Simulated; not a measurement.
System: GaN, space group F-43m (No. 216).

Structure:
```xyz
2
Lattice="0.0000 2.2742 2.2742 2.2742 0.0000 2.2742 2.2742 2.2742 0.0000" Properties=species:S:1:pos:R:3 pbc="T T T"
Ga    0.0000    0.0000    0.0000
N     3.4114    3.4114    3.4114
```

Computed with an electronic-structure code: third-order Birch-Murnaghan fit to density functional energies at scaled volumes of the given relaxed cell, shape and atoms relaxed at each volume (as far as symmetry leaves them free); energies count from the fitted minimum; plane waves with PAW datasets, Γ-centred k mesh. Level: PBE, no spin polarisation.

- wave cutoff: 420 eV
- k mesh: 10×10×10
- occupations: Gaussian
- smearing width: 0.02 eV

What does the calculation give for the energy above the minimum against volume? The volume takes the values 11.057, 11.410, 11.763, 12.116, 12.468 Å³/atom.

A third-order Birch–Murnaghan fit gives V0 = 11.76 Å³/atom, B0 = 172 GPa and B′ = 4.5. The energy above the minimum is 25.4 meV/atom at volume 11.057 Å³/atom and 20.4 meV/atom at 12.468 Å³/atom; the lowest computed point is at volume 11.763 Å³/atom (0.0 meV/atom).

```tsv
volume (Å³/atom)	energy above the minimum (meV/atom)
11.057	25.4
11.410	6.0
11.763	0.0
12.116	5.4
12.468	20.4
```

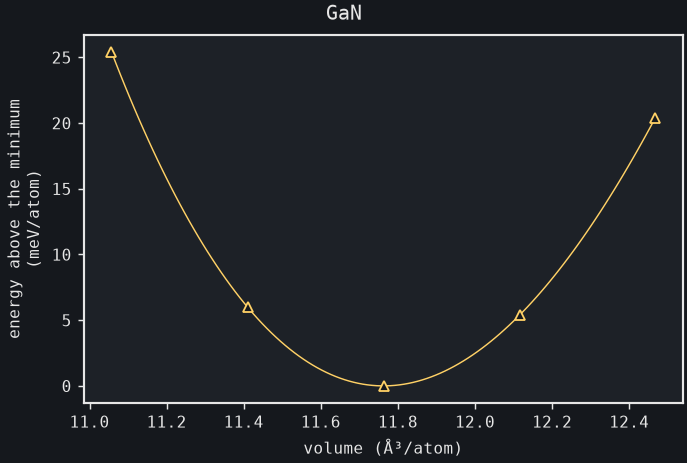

Wall times with 2 atoms in the input, where recorded: PBE single point (4 runs), 1.4 to 1.9 s each; PBE cell relaxation, 12 s. They ran on one thread of Arm Neoverse V2. The times give a sense of scale, and aren't a controlled comparison. The hosts were shared, so the times are rough. The program was a development build.
